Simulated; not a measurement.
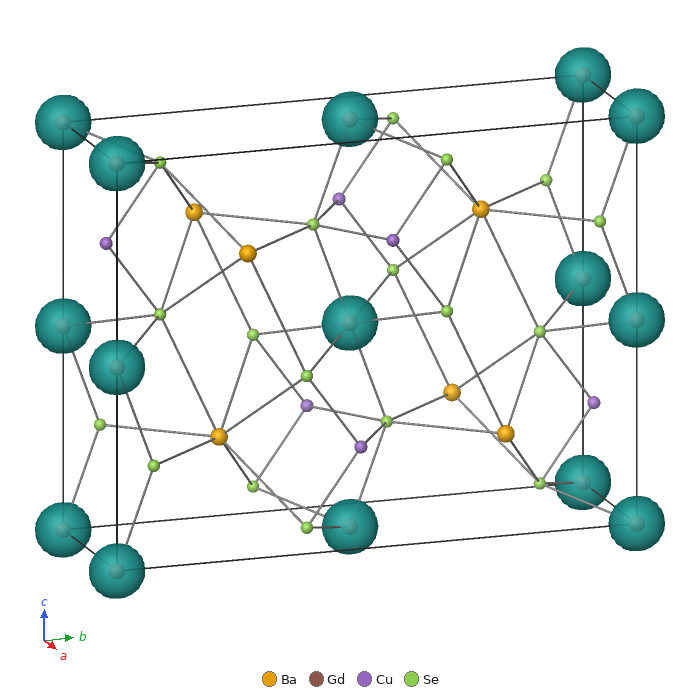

The picture shows: BaGdCuSe3. Isosurface of the spin density at +1 e/Å³ (teal), seen slightly off an axis. Sticks mark near contacts.

Space group Cmcm; Hubbard U of 3 eV on Gd f and 4 eV on Cu d only; spin-polarised.

Method: DFT PBE+U, scalar-relativistic, plane waves, PAW.

```xyz
24
Lattice="4.2222 0.0000 0.0000 0.0000 14.0705 0.0000 0.0000 0.0000 10.8110" Properties=species:S:1:pos:R:3 pbc="T T T"
Ba    0.0000   10.5264    2.7027
Ba    2.1111    3.4912    2.7027
Ba    0.0000    3.5441    8.1082
Ba    2.1111   10.5793    8.1082
Gd    0.0000    0.0000    0.0000
Gd    2.1111    7.0352    0.0000
Gd    0.0000    0.0000    5.4055
Gd    2.1111    7.0352    5.4055
Cu    0.0000    6.6007    2.7027
Cu    2.1111   13.6360    2.7027
Cu    0.0000    7.4697    8.1082
Cu    2.1111    0.4345    8.1082
Se    0.0000    5.1404    0.6891
Se    2.1111   12.1756    0.6891
Se    0.0000    8.9301    6.0946
Se    2.1111    1.8949    6.0946
Se    0.0000    8.9301   10.1219
Se    2.1111    1.8949   10.1219
Se    0.0000    5.1404    4.7164
Se    2.1111   12.1756    4.7164
Se    0.0000    0.9960    2.7027
Se    2.1111    8.0313    2.7027
Se    0.0000   13.0744    8.1082
Se    2.1111    6.0392    8.1082
```

Q: Where is the spin, and how is it ordered?

A: The largest spin moments sit on Gd: +7.0 μB (×4) in one cell of 24 atoms: parallel moments (a ferromagnetic arrangement) in this solution. The cell of the calculation (12 atoms) carries 14.0 μB of net spin moment.

The PBE+U cell relaxation behind this (12 atoms in its input) needed 4.2 min of wall time on 8 threads of Arm Neoverse V2, with a peak memory of 3.8 GiB. Command: `dft run input.yaml --threads 8 --pin off --max-ram 14336MiB --backend cpu --events-out ev --progress --plain --runs-dir out`. The host was shared with other jobs. The program was a development build.
